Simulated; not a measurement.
# Field-gradient calculation, with input and output: Y$_{2}$Mn$_{2}$O$_{7}$ (part 2 of 2)

The same run, continued: Y$_{2}$Mn$_{2}$O$_{7}$ (Fd-3m, 22 atoms in the cell); DFT, PBE, plane waves, PAW, spin-polarised; cutoff 420 eV, 4×4×4 k-mesh, Fermi–Dirac smearing of 0.02 eV, collinear spins. The structure derives from a Materials Project entry.

Geometry of the input (Å; fractional positions):
```
0.0000  4.9506  4.9506
4.9506  0.0000  4.9506
4.9506  4.9506  0.0000
Y  0.6250  0.6250  0.6250
Y  0.1250  0.6250  0.6250
Y  0.6250  0.6250  0.1250
Y  0.6250  0.1250  0.6250
Mn 0.1250  0.1250  0.1250
Mn 0.6250  0.1250  0.1250
Mn 0.1250  0.1250  0.6250
Mn 0.1250  0.6250  0.1250
O  0.5000  0.5000  0.5000
O  0.7500  0.7500  0.7500
O  0.7974  0.7974  0.2026
O  0.0474  0.0474  0.4526
O  0.2026  0.7974  0.2026
O  0.2026  0.7974  0.7974
O  0.7974  0.2026  0.2026
O  0.7974  0.2026  0.7974
O  0.2026  0.2026  0.7974
O  0.4526  0.0474  0.0474
O  0.0474  0.4526  0.4526
O  0.4526  0.4526  0.0474
O  0.4526  0.0474  0.4526
O  0.0474  0.4526  0.0474
```

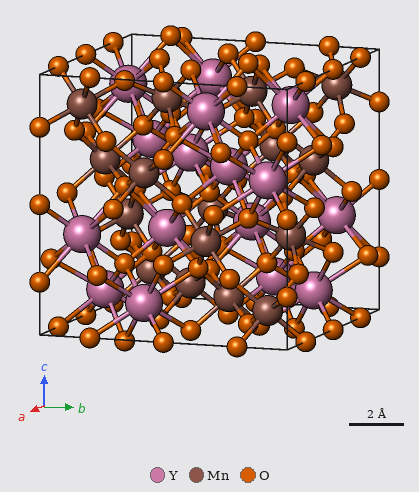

The structure (ball-and-stick view of the cell 4 times as large as that of the calculation, set on its symmetry axes, seen slightly off an axis; bonded neighbours outside the cell are drawn too).

### The program's output, continued
```
--- Forces (eV/Å), atoms counted from 1 ---
  atom   1  Y      0.00000000    -0.00000000     0.00000000
  atom   2  Y      0.00000000    -0.00000000     0.00000000
  atom   3  Y      0.00000000     0.00000000     0.00000000
  atom   4  Y      0.00000000     0.00000000     0.00000000
  atom   5  Mn     0.00000000    -0.00000000     0.00000000
  atom   6  Mn     0.00000000    -0.00000000     0.00000000
  atom   7  Mn     0.00000000    -0.00000000    -0.00000000
  atom   8  Mn     0.00000000    -0.00000000    -0.00000000
  atom   9  O      0.00000000    -0.00000000     0.00000000
  atom  10  O      0.00000000    -0.00000000    -0.00000000
  atom  11  O      0.00000000    -0.00000000    -0.09606303
  atom  12  O     -0.00000000    -0.00000000    -0.09606303
  atom  13  O      0.00000000     0.09606303    -0.00000000
  atom  14  O     -0.09606303    -0.00000000    -0.00000000
  atom  15  O      0.09606303     0.00000000     0.00000000
  atom  16  O      0.00000000    -0.09606303     0.00000000
  atom  17  O      0.00000000     0.00000000     0.09606303
  atom  18  O     -0.09606303     0.00000000    -0.00000000
  atom  19  O      0.09606303    -0.00000000     0.00000000
  atom  20  O      0.00000000     0.00000000     0.09606303
  atom  21  O     -0.00000000     0.09606303    -0.00000000
  atom  22  O     -0.00000000    -0.09606303     0.00000000
  max |Σ_I F_I| component: 1.03e-16 eV/Å
--- Stress (GPa, compression-positive) ---
        4.023392       0.000000       0.000000
        0.000000       4.023392      -0.000000
        0.000000      -0.000000       4.023392
  P = ⅓ Tr σ = 4.0234 GPa (40.234 kbar)
--- PAW observables at the nuclei: V_zz in 10²¹ V/m², potentials from the cell's mean, atoms counted from 1 ---
  atom   1  Y  V_zz =   -13.789936   η = 0.0000   by run symmetry: allowed
            electrostatic potential = -5717.452991 V   contact ρ = 443890.883890 e/Å³   contact ρ_s (e/Å³): all electrons +1.311709, valence +1.311663
  atom   2  Y  V_zz =   -13.789936   η = 0.0000   by run symmetry: allowed
            electrostatic potential = -5717.452991 V   contact ρ = 443890.883890 e/Å³   contact ρ_s (e/Å³): all electrons +1.311709, valence +1.311663
  atom   3  Y  V_zz =   -13.789936   η = 0.0000   by run symmetry: allowed
            electrostatic potential = -5717.452991 V   contact ρ = 443890.883890 e/Å³   contact ρ_s (e/Å³): all electrons +1.311709, valence +1.311663
  atom   4  Y  V_zz =   -13.789936   η = 0.0000   by run symmetry: allowed
            electrostatic potential = -5717.452991 V   contact ρ = 443890.883890 e/Å³   contact ρ_s (e/Å³): all electrons +1.311709, valence +1.311663
  atom   5  Mn V_zz =    +2.610835   η = 0.0000   by run symmetry: allowed   C_q = +20.8328 MHz
            electrostatic potential = -3029.678129 V   contact ρ = 87800.684343 e/Å³   contact ρ_s (e/Å³): all electrons -2.181450, valence +3.936042
  atom   6  Mn V_zz =    +2.610835   η = 0.0000   by run symmetry: allowed   C_q = +20.8328 MHz
            electrostatic potential = -3029.678129 V   contact ρ = 87800.684343 e/Å³   contact ρ_s (e/Å³): all electrons -2.181450, valence +3.936042
  atom   7  Mn V_zz =    +2.610835   η = 0.0000   by run symmetry: allowed   C_q = +20.8328 MHz
            electrostatic potential = -3029.678129 V   contact ρ = 87800.684343 e/Å³   contact ρ_s (e/Å³): all electrons -2.181450, valence +3.936042
  atom   8  Mn V_zz =    +2.610835   η = 0.0000   by run symmetry: allowed   C_q = +20.8328 MHz
            electrostatic potential = -3029.678129 V   contact ρ = 87800.684343 e/Å³   contact ρ_s (e/Å³): all electrons -2.181450, valence +3.936042
  atom   9  O  V_zz =    -0.000000   η = 0.0000   by run symmetry: forbidden   C_q = +0.0000 MHz
            electrostatic potential = -626.807631 V   contact ρ = 2156.647064 e/Å³   contact ρ_s (e/Å³): all electrons +0.005980, valence +0.004781
  atom  10  O  V_zz =    -0.000000   η = 0.0000   by run symmetry: forbidden   C_q = +0.0000 MHz
            electrostatic potential = -626.807631 V   contact ρ = 2156.647064 e/Å³   contact ρ_s (e/Å³): all electrons +0.005980, valence +0.004781
  atom  11  O  V_zz =    +6.529804   η = 0.8285   by run symmetry: allowed   C_q = -4.0388 MHz
            electrostatic potential = -626.524535 V   contact ρ = 2157.374776 e/Å³   contact ρ_s (e/Å³): all electrons +0.058744, valence +0.110347
  atom  12  O  V_zz =    +6.529804   η = 0.8285   by run symmetry: allowed   C_q = -4.0388 MHz
            electrostatic potential = -626.524535 V   contact ρ = 2157.374776 e/Å³   contact ρ_s (e/Å³): all electrons +0.058744, valence +0.110347
  atom  13  O  V_zz =    +6.529804   η = 0.8285   by run symmetry: allowed   C_q = -4.0388 MHz
            electrostatic potential = -626.524535 V   contact ρ = 2157.374776 e/Å³   contact ρ_s (e/Å³): all electrons +0.058744, valence +0.110347
  atom  14  O  V_zz =    +6.529804   η = 0.8285   by run symmetry: allowed   C_q = -4.0388 MHz
            electrostatic potential = -626.524535 V   contact ρ = 2157.374776 e/Å³   contact ρ_s (e/Å³): all electrons +0.058744, valence +0.110347
  atom  15  O  V_zz =    +6.529804   η = 0.8285   by run symmetry: allowed   C_q = -4.0388 MHz
            electrostatic potential = -626.524535 V   contact ρ = 2157.374776 e/Å³   contact ρ_s (e/Å³): all electrons +0.058744, valence +0.110347
  atom  16  O  V_zz =    +6.529804   η = 0.8285   by run symmetry: allowed   C_q = -4.0388 MHz
            electrostatic potential = -626.524535 V   contact ρ = 2157.374776 e/Å³   contact ρ_s (e/Å³): all electrons +0.058744, valence +0.110347
  atom  17  O  V_zz =    +6.529804   η = 0.8285   by run symmetry: allowed   C_q = -4.0388 MHz
            electrostatic potential = -626.524535 V   contact ρ = 2157.374776 e/Å³   contact ρ_s (e/Å³): all electrons +0.058744, valence +0.110347
  atom  18  O  V_zz =    +6.529804   η = 0.8285   by run symmetry: allowed   C_q = -4.0388 MHz
            electrostatic potential = -626.524535 V   contact ρ = 2157.374776 e/Å³   contact ρ_s (e/Å³): all electrons +0.058744, valence +0.110347
  atom  19  O  V_zz =    +6.529804   η = 0.8285   by run symmetry: allowed   C_q = -4.0388 MHz
            electrostatic potential = -626.524535 V   contact ρ = 2157.374776 e/Å³   contact ρ_s (e/Å³): all electrons +0.058744, valence +0.110347
  atom  20  O  V_zz =    +6.529804   η = 0.8285   by run symmetry: allowed   C_q = -4.0388 MHz
            electrostatic potential = -626.524535 V   contact ρ = 2157.374776 e/Å³   contact ρ_s (e/Å³): all electrons +0.058744, valence +0.110347
  atom  21  O  V_zz =    +6.529804   η = 0.8285   by run symmetry: allowed   C_q = -4.0388 MHz
            electrostatic potential = -626.524535 V   contact ρ = 2157.374776 e/Å³   contact ρ_s (e/Å³): all electrons +0.058744, valence +0.110347
  atom  22  O  V_zz =    +6.529804   η = 0.8285   by run symmetry: allowed   C_q = -4.0388 MHz
            electrostatic potential = -626.524535 V   contact ρ = 2157.374776 e/Å³   contact ρ_s (e/Å³): all electrons +0.058744, valence +0.110347
--- Band table (eV; the first three rows and the last of 16) ---
  k-point 0 ↑: bands = ["-70.5792", "-70.5783", "-70.5783", "-70.5783", "-39.2790", "-39.2690", "-39.2690", "-39.2690", "-39.2636", "-39.2636", "-39.2560", "-39.2560", "-39.2560", "-39.2542", "-39.2542", "-39.2542", "-29.9469", "-29.8572", "-29.8572", "-29.8572", "-12.0587", "-10.4320", "-10.4320", "-10.4320", "-10.3795", "-10.3795", "-9.8882", "-9.8882", "-9.8882", "-9.8026", "-9.8026", "-9.8026", "-7.8706", "-7.2758", "-6.8503", "-6.8503", "-6.8503", "-6.2837", "-6.2837", "-5.9803", "-5.9803", "-5.9705", "-5.9705", "-5.9705", "-5.9542", "-4.2883", "4.4541", "4.4541", "4.4541", "5.0361", "5.0361", "5.0361", "5.3520", "5.3721", "5.3721", "5.3721", "6.2682", "6.2682", "6.2682", "6.6485", "6.6485", "6.7073", "6.7073", "6.7073", "6.9466", "7.4488", "7.4488", "7.4488", "7.6173", "7.6173", "7.6173", "8.0921", "8.0921", "8.0921", "8.4224", "8.4224", "8.4224", "8.6996", "8.6996", "8.6996", "8.9569", "8.9569", "9.0938", "9.0938", "9.0938", "9.1117", "9.1117", "9.1779", "9.1779", "9.1779", "9.7752", "9.9120", "9.9120", "9.9120", "10.1259", "10.1259", "10.1259", "10.2947", "10.2947", "10.2947", "11.9198", "11.9198", "12.5056", "12.5056", "12.5056", "14.4853", "14.4853", "14.4853", "15.5251", "15.5251", "15.5251", "15.6950", "15.6950", "16.7003", "17.7846", "17.7846", "17.7846", "18.1252", "18.1252", "18.2518", "18.2518", "18.2518"]
  k-point 1 ↑: bands = ["-70.5791", "-70.5784", "-70.5783", "-70.5783", "-39.2775", "-39.2686", "-39.2683", "-39.2683", "-39.2628", "-39.2628", "-39.2580", "-39.2568", "-39.2568", "-39.2550", "-39.2550", "-39.2542", "-29.9376", "-29.8667", "-29.8572", "-29.8572", "-11.9183", "-10.5397", "-10.4177", "-10.4177", "-10.3264", "-10.3264", "-10.1795", "-9.9343", "-9.9343", "-9.8531", "-9.8531", "-9.8027", "-7.6509", "-6.9126", "-6.8366", "-6.7200", "-6.7200", "-6.2579", "-6.2579", "-6.0821", "-6.0821", "-6.0732", "-6.0044", "-6.0044", "-6.0013", "-4.5510", "4.5984", "4.5984", "4.7562", "5.1742", "5.2410", "5.2410", "5.3806", "5.3806", "5.3982", "5.5262", "6.1348", "6.1348", "6.2036", "6.3947", "6.3947", "6.6450", "6.7111", "6.7111", "6.9558", "7.1403", "7.2915", "7.2915", "7.6063", "7.6187", "7.6187", "7.9534", "8.1042", "8.1042", "8.2510", "8.3511", "8.3511", "8.4429", "8.4429", "8.5914", "8.7853", "8.7853", "8.9907", "9.0367", "9.0367", "9.2972", "9.3193", "9.3193", "9.4490", "9.4490", "9.7041", "9.9114", "10.0239", "10.0239", "10.0614", "10.1626", "10.1626", "10.3845", "10.3845", "10.4050", "12.1407", "12.1407", "12.6719", "12.6719", "12.7532", "14.1519", "14.1519", "14.5064", "15.4628", "15.5845", "15.5845", "15.8450", "15.8450", "17.2292", "17.3726", "17.3726", "17.7663", "17.8776", "17.8789", "17.8789", "18.2336", "18.2336"]
  k-point 2 ↑: bands = ["-70.5790", "-70.5785", "-70.5783", "-70.5783", "-39.2759", "-39.2676", "-39.2676", "-39.2674", "-39.2608", "-39.2607", "-39.2607", "-39.2593", "-39.2593", "-39.2553", "-39.2553", "-39.2542", "-29.9246", "-29.8799", "-29.8572", "-29.8572", "-11.7135", "-10.7929", "-10.4224", "-10.4224", "-10.3416", "-10.1402", "-10.1402", "-10.1324", "-10.1324", "-9.8649", "-9.8649", "-9.8027", "-7.2293", "-7.1817", "-6.4534", "-6.4534", "-6.3938", "-6.3938", "-6.3637", "-6.1375", "-6.1365", "-6.1365", "-6.0610", "-6.0610", "-6.0570", "-4.9189", "4.7507", "4.7507", "5.1394", "5.3945", "5.4264", "5.4550", "5.4550", "5.5300", "5.5300", "5.7548", "5.9049", "5.9049", "6.0049", "6.2586", "6.2586", "6.5325", "6.5325", "6.5831", "6.8138", "7.1500", "7.1500", "7.2213", "7.3415", "7.5949", "7.8008", "7.8008", "7.9719", "7.9719", "8.0262", "8.0262", "8.0381", "8.2657", "8.2657", "8.6711", "8.8750", "8.8756", "8.8756", "9.1649", "9.1649", "9.3964", "9.3964", "9.4460", "9.6704", "9.6704", "9.7719", "9.8561", "9.9657", "9.9693", "9.9693", "10.2250", "10.2250", "10.4674", "10.4674", "10.4892", "12.3455", "12.3455", "12.9949", "13.1237", "13.1237", "13.5675", "13.5675", "14.5294", "15.3977", "15.5647", "15.5647", "16.3328", "16.3328", "16.6835", "16.6835", "17.4132", "17.7047", "17.7047", "17.7462", "18.1066", "18.2545", "18.2545"]
  k-point 7 ↓: bands = ["-67.4074", "-67.4074", "-67.4068", "-67.4068", "-36.1834", "-36.1834", "-36.1813", "-36.1813", "-36.1778", "-36.1778", "-36.1753", "-36.1753", "-36.1618", "-36.1618", "-36.1524", "-36.1524", "-29.8879", "-29.8879", "-29.8429", "-29.8429", "-11.2956", "-11.2956", "-10.3646", "-10.3646", "-10.1952", "-10.1952", "-10.1397", "-10.1397", "-9.9304", "-9.9304", "-9.9160", "-9.9160", "-6.7802", "-6.7802", "-6.7056", "-6.7056", "-6.1835", "-6.1835", "-6.1348", "-6.1348", "-6.0222", "-6.0222", "-6.0213", "-6.0213", "-5.5745", "-5.5745", "5.1879", "5.1879", "5.8329", "5.8329", "5.8417", "5.8417", "6.2831", "6.2831", "6.3477", "6.3477", "6.4767", "6.4767", "6.5431", "6.5431", "6.7291", "6.7291", "6.9066", "6.9066", "7.1733", "7.1733", "7.3560", "7.3560", "7.7444", "7.7444", "8.0051", "8.0051", "8.1964", "8.1964", "8.2543", "8.2543", "8.9055", "8.9055", "8.9500", "8.9500", "9.1372", "9.1372", "9.2523", "9.2523", "9.4360", "9.4360", "9.9521", "9.9521", "12.3779", "12.3779", "12.5384", "12.5384", "12.6059", "12.6059", "12.7509", "12.7509", "13.0515", "13.0515", "13.2239", "13.2239", "14.0577", "14.0577", "14.1462", "14.1462", "14.8345", "14.8345", "15.1548", "15.1548", "15.5876", "15.5876", "16.0414", "16.0414", "16.5217", "16.5217", "17.0431", "17.0431", "17.4174", "17.4174", "18.0103", "18.0103", "18.1858", "18.1858"]
--- Löwdin populations: 22 sites ---
  site symbol       q [e]    m [muB]
     0      Y      9.8749     0.0349
     1      Y      9.8749     0.0349
     2      Y      9.8749     0.0349
     3      Y      9.8749     0.0349
     4     Mn     13.6075     2.7752
     5     Mn     13.6075     2.7752
     6     Mn     13.6075     2.7752
     7     Mn     13.6075     2.7752
     8      O      6.6219    -0.0016
     9      O      6.6219    -0.0016
    10      O      6.6800     0.0564
    11      O      6.6800     0.0564
    12      O      6.6800     0.0564
    13      O      6.6800     0.0564
    14      O      6.6800     0.0564
    15      O      6.6800     0.0564
    16      O      6.6800     0.0564
    17      O      6.6800     0.0564
    18      O      6.6800     0.0564
    19      O      6.6800     0.0564
    20      O      6.6800     0.0564
    21      O      6.6800     0.0564
  spilling = 0.003545 (of n_electrons = 188.000000)
```

### File populations.tsv
```
# site	symbol	l	j	q_up	q_dn
# orbitals = lowdin
# n_electrons = 188.000000
# spilling = 0.003545
0	Y	0_4S	-	0.979894	0.979720
0	Y	0_5S	-	0.181213	0.168502
0	Y	1_4P	-	2.989131	2.987906
0	Y	2_4D	-	0.804682	0.783891
1	Y	0_4S	-	0.979894	0.979720
1	Y	0_5S	-	0.181213	0.168502
1	Y	1_4P	-	2.989131	2.987906
1	Y	2_4D	-	0.804682	0.783891
2	Y	0_4S	-	0.979894	0.979720
2	Y	0_5S	-	0.181213	0.168502
2	Y	1_4P	-	2.989131	2.987906
2	Y	2_4D	-	0.804682	0.783891
3	Y	0_4S	-	0.979894	0.979720
3	Y	0_5S	-	0.181213	0.168502
3	Y	1_4P	-	2.989131	2.987906
3	Y	2_4D	-	0.804682	0.783891
4	Mn	0_3S	-	0.999021	0.999097
4	Mn	0_4S	-	0.209855	0.194839
4	Mn	1_3P	-	2.997067	2.997173
4	Mn	2_3D	-	3.985384	1.225031
5	Mn	0_3S	-	0.999021	0.999097
5	Mn	0_4S	-	0.209855	0.194839
5	Mn	1_3P	-	2.997067	2.997173
5	Mn	2_3D	-	3.985384	1.225031
6	Mn	0_3S	-	0.999021	0.999097
6	Mn	0_4S	-	0.209855	0.194839
6	Mn	1_3P	-	2.997067	2.997173
6	Mn	2_3D	-	3.985384	1.225031
7	Mn	0_3S	-	0.999021	0.999097
7	Mn	0_4S	-	0.209855	0.194839
7	Mn	1_3P	-	2.997067	2.997173
7	Mn	2_3D	-	3.985384	1.225031
8	O	0_2S	-	0.826609	0.826615
8	O	1_2P	-	2.483544	2.485179
9	O	0_2S	-	0.826609	0.826615
9	O	1_2P	-	2.483544	2.485179
10	O	0_2S	-	0.883341	0.880189
10	O	1_2P	-	2.484849	2.431629
11	O	0_2S	-	0.883341	0.880189
11	O	1_2P	-	2.484849	2.431629
12	O	0_2S	-	0.883341	0.880189
12	O	1_2P	-	2.484849	2.431629
13	O	0_2S	-	0.883341	0.880189
13	O	1_2P	-	2.484849	2.431629
14	O	0_2S	-	0.883341	0.880189
14	O	1_2P	-	2.484849	2.431629
15	O	0_2S	-	0.883341	0.880189
15	O	1_2P	-	2.484849	2.431629
16	O	0_2S	-	0.883341	0.880189
16	O	1_2P	-	2.484849	2.431629
17	O	0_2S	-	0.883341	0.880189
17	O	1_2P	-	2.484849	2.431629
18	O	0_2S	-	0.883341	0.880189
18	O	1_2P	-	2.484849	2.431629
19	O	0_2S	-	0.883341	0.880189
19	O	1_2P	-	2.484849	2.431629
20	O	0_2S	-	0.883341	0.880189
20	O	1_2P	-	2.484849	2.431629
21	O	0_2S	-	0.883341	0.880189
21	O	1_2P	-	2.484849	2.431629
```

### Key numbers

```tsv
quantity	value
outcome	converged
space group (tolerance 0.01 Å)	Fd-3m (227)
electrons treated	188
free energy	−38957.0148 eV
Fermi energy	11.303 eV
gap on the k-point mesh	1.26 eV
net moment of the cell	12.00 μB
integrated absolute moment	12.65 μB
pressure	4.02 GPa
field gradient V_zz (10²¹ V/m²)	Y −13.79, Y −13.79, Y −13.79, Y −13.79, Mn 2.61, Mn 2.61, Mn 2.61, Mn 2.61 (the first 8 of 22 sites)
largest force (length of the vector)	0.096 eV/Å
hardware	1 thread of Intel Xeon @ 2.50GHz (Skylake/Cascade Lake), 192 GiB of memory available, shared host
wall time	1.9 min
peak memory	0.96 GiB
```

Settings noted for this run: scf.convergence.dr2_threshold = 1e-08, basis.xc_grid = 1. The electronic state found may not be the lowest one. Warnings of the run: the field gradients leave out spin–orbit coupling; another magnetic order may lie lower; the SCF threshold is looser than advised for the printed stress. Semilocal DFT without U tends to delocalise the d electrons of such compounds and to underestimate the gap.
